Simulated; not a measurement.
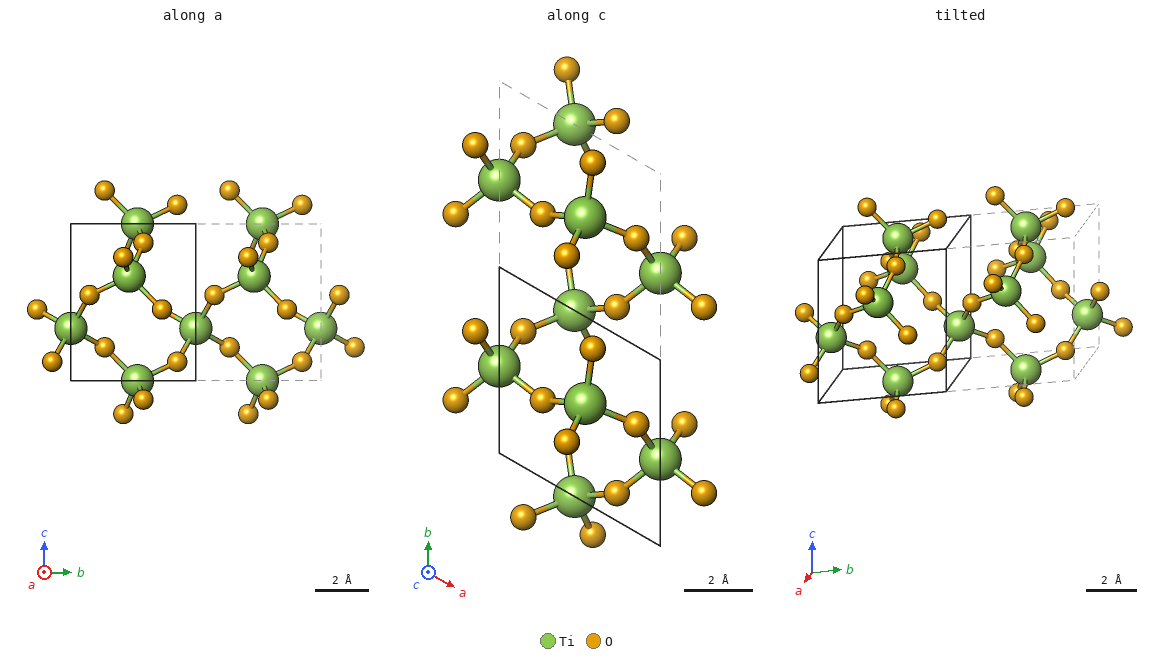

An orthographic ball-and-stick view of the structure, along the a axis, along the c axis and slightly off an axis. Solid lines give the conventional unit cell, repeated here 1×2×1 times. Some neighbours outside the box are added.

Composition: TiO$_{2}$. The lattice is primitive hexagonal and the space group P3_121 (No. 152). Content of the cell: 3 Ti, 6 O (Z = 3). Each Ti is bonded to four O in a tetrahedral arrangement at about 1.8 Å. The coordination shell of O holds two Ti in a bent arrangement at about 1.8 Å. Some metal-metal contacts may not be counted. The bonds build a three-dimensional framework.

Origin of the cell: an entry, possibly a prediction, of the Crystallography Open Database. It was relaxed at fixed volume with DFT LDA, scalar-relativistic, plane waves, PAW.

The LDA fixed-volume relaxation behind this (9 atoms in its input) needed 69 s on 2 threads of Intel Xeon at 2.5 GHz (Skylake/Cascade Lake), with a peak memory of 0.49 GiB. The host was shared with other jobs. The program was a development build.
